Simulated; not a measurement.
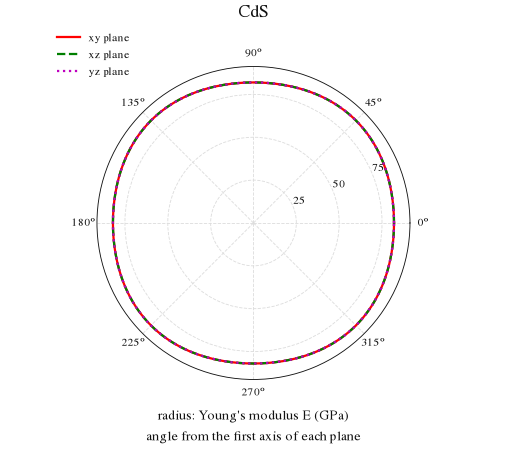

Plotted: Young's modulus as a function of direction in the xy, xz and yz planes for CdS, space group Fm-3m (No. 225).

Structure:
```yaml
crystal:
  lattice:
    - [0.00000, 2.71603, 2.71603]
    - [2.71603, 0.00000, 2.71603]
    - [2.71603, 2.71603, 0.00000]
  atoms:
    - { symbol: Cd, position: [0.00000, 0.00000, 0.00000] }
    - { symbol: S, position: [0.50000, 0.50000, 0.50000] }
```

How it was computed, with an electronic-structure code: plane-wave DFT, no spin polarisation; elastic constants in Voigt order on the axes of the given cell. Level: PBEsol with D4.

| setting | value |
| --- | --- |
| k mesh | 6×6×6 |
| occupations | Methfessel–Paxton |
| smearing width | 0.1 eV |
| potentials | built-in PAW |
| wave cutoff | 420 eV |
| density cutoff | 1680 eV |
| program settings | xc grid level 2, xc grid task forces |

Between which limits does E lie over all directions?

Answer. Over all directions E runs from 82 to 85 GPa, a ratio of 1.04, so the solid is nearly isotropic.

What is E along the Cartesian axes and along their diagonal?

Answer. E is 82 GPa along x, y and z alike, and 85 GPa along the body diagonal x + y + z.

Limits of the calculation: cell stressed by over 3 GPa.

The PBEsol+D4 elastic-constant run behind this (2 atoms in its input) needed 6.8 s of wall time on one thread of Arm Neoverse V2, with a peak memory of 0.32 GiB. Launch command: `dft run input.yaml --threads 1 --pin off --max-ram 2560MiB --backend cpu --events-out ev --progress --plain --runs-dir out`. The host was shared with other jobs. The program was a development build.
